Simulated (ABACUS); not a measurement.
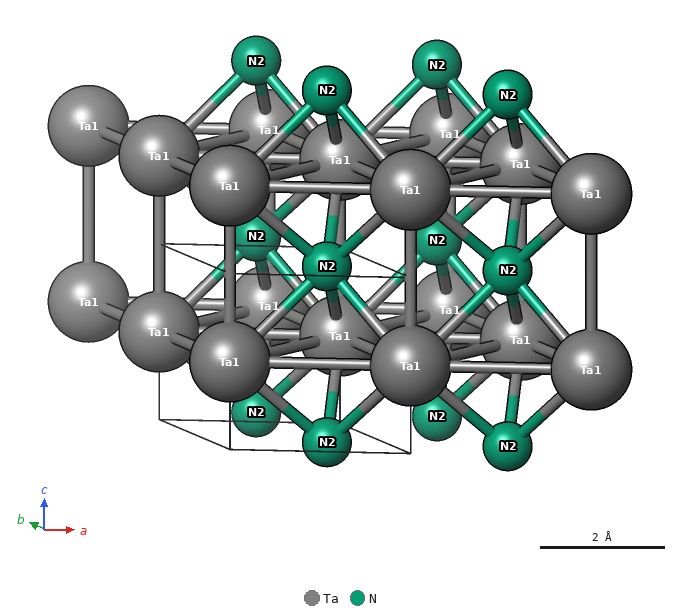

The structure (ball-and-stick view of the cell of the calculation, repeated 2 × 2 × 2, seen slightly off an axis; atoms are numbered from 1 in the order of the input). Near neighbours in the crystal (not all of them lie inside the picture): Ta has 6 N at 2.23 Å and 8 Ta at 2.88 to 2.94 Å; N has 6 Ta at 2.23 Å.

TaN: converge calculation (part 1 of 2)

System: TaN (P-6m2, 2 atoms in the cell).
Method: Kohn-Sham DFT of a periodic cell, RPBE, PseudoDojo NC SR 0.4.1 PBE standard, no spin polarisation (ABACUS 3.10.1).

The structure derives from an entry of the Crystallography Open Database. It belongs to a series of runs on one base structure; here: smearing_sigma = 0.001.

What the program printed
```
ABACUS v3.10.1

               Atomic-orbital Based Ab-initio Computation at UStc

 ------------------------------------------------------------------------------------

 READING GENERAL INFORMATION
                           global_out_dir = OUT.TaN/
                           global_in_card = INPUT
                               pseudo_dir = ./
                              orbital_dir = ./
                                    DSIZE = 4
                                    GSIZE = 1

 READING UNITCELL INFORMATION
                                    ntype = 2
                  lattice constant (Bohr) = 1.88973
              lattice constant (Angstrom) = 1

 READING ATOM TYPE 1
                               atom label = Ta
                      L=0, number of zeta = 4
                      L=1, number of zeta = 3
                      L=2, number of zeta = 3
                      L=3, number of zeta = 1
             number of atom for this type = 1

 READING ATOM TYPE 2
                               atom label = N
                      L=0, number of zeta = 3
                      L=1, number of zeta = 3
                      L=2, number of zeta = 2
                      L=3, number of zeta = 1
             number of atom for this type = 1

                        TOTAL ATOM NUMBER = 2
DIRECT COORDINATES
    atom                   x                   y                   z     mag                  vx                  vy                  vz
taud_Ta1            0.0000000000        0.0000000000        0.5000000000  0.0000        0.0000000000        0.0000000000        0.0000000000
taud_N1            0.6666666667        0.3333333333        0.0000000000  0.0000        0.0000000000        0.0000000000        0.0000000000

                          Volume (Bohr^3) = 145.437
                             Volume (A^3) = 21.5515

 Lattice vectors: (Cartesian coordinate: in unit of a_0)
               +2.938                  +0                  +0
               -1.469            +2.54438                  +0
                   +0                  +0              +2.883
 Reciprocal vectors: (Cartesian coordinate: in unit of 2 pi/a_0)
            +0.340368           +0.196511                  -0
                   -0           +0.393023                  -0
                   +0                  -0           +0.346861
 The esolver type has been set to : ksdft_lcao

                PAO radial cut off (Bohr) = 10

 Read in pseudopotential file is Ta.upf
                     pseudopotential type = NC
          exchange-correlation functional = PBE
                 nonlocal core correction = 1
                        valence electrons = 13
                                     lmax = 3
                           number of zeta = 4
                     number of projectors = 8
                           L of projector = 0
                           L of projector = 0
                           L of projector = 1
                           L of projector = 1
                           L of projector = 2
                           L of projector = 2
                           L of projector = 3
                           L of projector = 3
 XC functional updated to : GGA_X_RPBE+GGA_C_PBE
          exchange-correlation functional = GGA_X_RPBE+GGA_C_PBE
                PAO radial cut off (Bohr) = 10

 Read in pseudopotential file is N.upf
                     pseudopotential type = NC
          exchange-correlation functional = PBE
                 nonlocal core correction = 1
                        valence electrons = 5
                                     lmax = 1
                           number of zeta = 2
                     number of projectors = 4
                           L of projector = 0
                           L of projector = 0
                           L of projector = 1
                           L of projector = 1
 XC functional updated to : GGA_X_RPBE+GGA_C_PBE
          exchange-correlation functional = GGA_X_RPBE+GGA_C_PBE
     initial pseudo atomic orbital number = 14

 SETUP THE ELECTRONS NUMBER
            electron number of element Ta = 13
      total electron number of element Ta = 13
             electron number of element N = 5
       total electron number of element N = 5
            AUTOSET number of electrons:  = 18
                           occupied bands = 9
                                   NLOCAL = 64
                                   NBANDS = 13
                                   NBANDS = 13
                                   NLOCAL = 64

%%%%%%%%%%%%%%%%%%%%%%%%%%%%%%%%%%%%%%%%%%%%%%%%%%%%%%%%%%%%%%%%%%%%%%%%%%%%%%%%%%%%%%%%%%%%%%%%%%%%%%%%%%
 Warning: the number of valence electrons in pseudopotential > 5 for Ta: [Xe] 4f14 5d3 6s2
 Pseudopotentials with additional electrons can yield (more) accurate outcomes, but may be less efficient.
 If you're confident that your chosen pseudopotential is appropriate, you can safely ignore this warning.
%%%%%%%%%%%%%%%%%%%%%%%%%%%%%%%%%%%%%%%%%%%%%%%%%%%%%%%%%%%%%%%%%%%%%%%%%%%%%%%%%%%%%%%%%%%%%%%%%%%%%%%%%%

 SETUP THE PLANE WAVE BASIS
 energy cutoff for charge/potential (unit:Ry) = 400
            fft grid for charge/potential = [ 36, 36, 36 ]
                        fft grid division = [ 3, 3, 3 ]
        big fft grid for charge/potential = [ 12, 12, 12 ]
                                     nbxx = 432
                                     nrxx = 11664

 SETUP PLANE WAVES FOR CHARGE/POTENTIAL
                    number of plane waves = 19673
                         number of sticks = 847

 PARALLEL PW FOR CHARGE/POTENTIAL
     PROC   COLUMNS(POT)             PW
        1            212           4920
        2            212           4920
        3            211           4915
        4            212           4918
 --------------- sum -------------------
        4            847          19673
                            number of |g| = 924
                                  max |g| = 36.1708
                                  min |g| = 0.154467

----------- Double Check Mixing Parameters Begin ------------
mixing_type: broyden
mixing_beta: 0.7
mixing_gg0: 1
mixing_gg0_min: 0.1
mixing_ndim: 8
----------- Double Check Mixing Parameters End ------------

 LATTICE VECTORS: (CARTESIAN COORDINATE: IN UNIT OF A0)
               +2.938                  +0                  +0
               -1.469            +2.54438                  +0
                   +0                  +0              +2.883
                       right hand lattice = 1
                                   NORM_A = 2.938
                                   NORM_B = 2.938
                                   NORM_C = 2.883
                           ALPHA (DEGREE) = 90
                           BETA  (DEGREE) = 90
                           GAMMA (DEGREE) = 120

 The lattice vectors have been changed (STRU_SIMPLE.cif)

(for optimal symmetric configuration:)
                             BRAVAIS TYPE = 4
                     BRAVAIS LATTICE NAME = 04. Hexagonal cell
                                    ibrav = 4
                                    IBRAV = 4
                                  BRAVAIS = HEXAGONAL CELL
                       LATTICE CONSTANT A = 2.938
                                C/A RATIO = 0.98128
Original cell was already a primitive cell.
                        ROTATION MATRICES = 24
              PURE POINT GROUP OPERATIONS = 12
                   SPACE GROUP OPERATIONS = 12
                                       C2 = 3
                                       C3 = 2
                                       C4 = 0
                                       C6 = 0
                                       S1 = 4
                                       S3 = 2
                                       S4 = 0
                                       S6 = 0
                              POINT GROUP = D_3h
                                       C2 = 3
                                       C3 = 2
                                       C4 = 0
                                       C6 = 0
                                       S1 = 4
                                       S3 = 2
                                       S4 = 0
                                       S6 = 0
               POINT GROUP IN SPACE GROUP = D_3h

 SETUP K-POINTS
                                    nspin = 1
                   Input type of k points = Monkhorst-Pack(Gamma)
                                   nkstot = 648
                       right hand lattice = 1
(for reciprocal lattice: )
                             BRAVAIS TYPE = 4
                     BRAVAIS LATTICE NAME = 04. Hexagonal cell
                                    ibrav = 4
                       right hand lattice = 1
(for k-lattice: )
                             BRAVAIS TYPE = 4
                     BRAVAIS LATTICE NAME = 04. Hexagonal cell
                                    ibrav = 4
                       right hand lattice = 1
                        ROTATION MATRICES = 24
                               nkstot_ibz = 60
K-POINTS REDUCTION ACCORDING TO SYMMETRY
     IBZ    DIRECT_X    DIRECT_Y    DIRECT_Z  WEIGHT  ibz2bz
       1  0.00000000  0.00000000  0.00000000  0.0015       0
       2 -0.11111111  0.11111111  0.00000000  0.0093       1
       3 -0.22222222  0.22222222  0.00000000  0.0093       2
       4 -0.33333333  0.33333333  0.00000000  0.0093       3
       5 -0.44444444  0.44444444  0.00000000  0.0093       4
       6 -0.11111111  0.22222222  0.00000000  0.0093      10
       7 -0.22222222  0.33333333  0.00000000  0.0185      11
       8 -0.33333333  0.44444444  0.00000000  0.0185      12
       9  0.44444444  0.44444444  0.00000000  0.0093      13
      10 -0.22222222  0.44444444  0.00000000  0.0093      20
      11  0.44444444  0.33333333  0.00000000  0.0185      21
      12  0.33333333  0.33333333  0.00000000  0.0031      30
      13  0.00000000  0.00000000  0.12500000  0.0031      81
      14 -0.11111111  0.11111111  0.12500000  0.0185      82
      15 -0.22222222  0.22222222  0.12500000  0.0185      83
      16 -0.33333333  0.33333333  0.12500000  0.0185      84
      17 -0.44444444  0.44444444  0.12500000  0.0185      85
      18 -0.11111111  0.22222222  0.12500000  0.0185      91
      19 -0.22222222  0.33333333  0.12500000  0.0370      92
      20 -0.33333333  0.44444444  0.12500000  0.0370      93
      21  0.44444444  0.44444444  0.12500000  0.0185      94
      22 -0.22222222  0.44444444  0.12500000  0.0185     101
      23  0.44444444  0.33333333  0.12500000  0.0370     102
      24  0.33333333  0.33333333  0.12500000  0.0062     111
      25  0.00000000  0.00000000  0.25000000  0.0031     162
      26 -0.11111111  0.11111111  0.25000000  0.0185     163
      27 -0.22222222  0.22222222  0.25000000  0.0185     164
      28 -0.33333333  0.33333333  0.25000000  0.0185     165
      29 -0.44444444  0.44444444  0.25000000  0.0185     166
      30 -0.11111111  0.22222222  0.25000000  0.0185     172
[... 30 further k points ...]

                               nkstot now = 60
[... K-POINTS DIRECT COORDINATES: 60 rows ...]

           k-point number in this process = 60
       minimum distributed K point number = 60
[... stars of the k points ...]

[... K-POINTS CARTESIAN COORDINATES: 60 rows ...]

[... K-POINTS DIRECT COORDINATES: 60 rows ...]

 SETUP PLANE WAVES FOR WAVE FUNCTIONS
     energy cutoff for wavefunc (unit:Ry) = 100
              fft grid for wave functions = [ 36, 36, 36 ]
                    number of plane waves = 3379
                         number of sticks = 253

 PARALLEL PW FOR WAVE FUNCTIONS
     PROC   COLUMNS(POT)             PW
        1             64            848
        2             63            843
        3             63            843
        4             63            845
 --------------- sum -------------------
        4            253           3379

 SET NONLOCAL PSEUDOPOTENTIAL PROJECTORS
 SET NONLOCAL PSEUDOPOTENTIAL PROJECTORS
 max number of nonlocal projetors among all species is 8

 -------------------------------------------
 SELF-CONSISTENT
 -------------------------------------------

 SETUP SEARCHING RADIUS FOR PROGRAM TO SEARCH ADJACENT ATOMS
                  longest orb rcut (Bohr) = 7
   longest nonlocal projector rcut (Bohr) = 2.3
                     search radius (Bohr) = 18.6
              searching radius is (Bohr)) = 18.6
         searching radius unit is (Bohr)) = 1.89
                         PeriodicBoundary = 1
                        Radius(unit:lat0) = 9.84
                                   glayer = [ 5, 5, 5 ]
                             glayer_minus = [ 4, 4, 4 ]

Find the coordinate range of the input atom(unit:lat0).
                                  min_tau = [ -17.6, -10.2, -11.5 ]
                                  max_tau = [ 19.1, 11, 13 ]
                                BoxNumber = [ 9, 9, 9 ]
```

The command was `OMP_NUM_THREADS=1 mpirun -np 4 abacus > log`.
